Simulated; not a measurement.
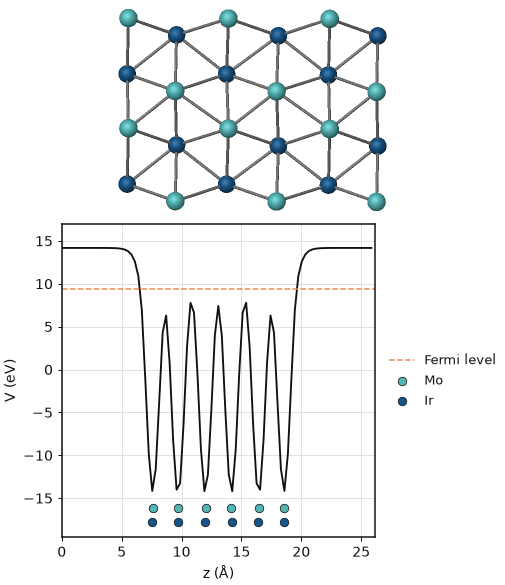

Plane-averaged electrostatic potential energy of an electron across the slab; circles at the bottom mark the heights of the atoms (positions after relaxation). The structure is drawn too. System: a (100) slab cut from MoIr (Pmma), ended by MoIr planes, 12 atoms in the cell. DFT PBE, scalar-relativistic, plane waves, PAW, no spin polarisation, 12×7×1 k mesh, 420 eV cutoff, Gaussian smearing of 0.1 eV.

The work function is 4.78 eV, the same on both faces. The two vacuum levels agree, so the slab has no net dipole along its normal. The outermost atoms are 11.0 Å apart, which leaves 15.1 Å of vacuum in a cell 26.1 Å high.

Spin-orbit coupling is left out, which matters for Ir.

Time and hardware: the PBE relaxation behind this (12 atoms in its input) took 4.7 min on 4 threads of Arm Neoverse V1, with a peak memory of 1.6 GiB. The host was shared with other jobs. The program was a development build.
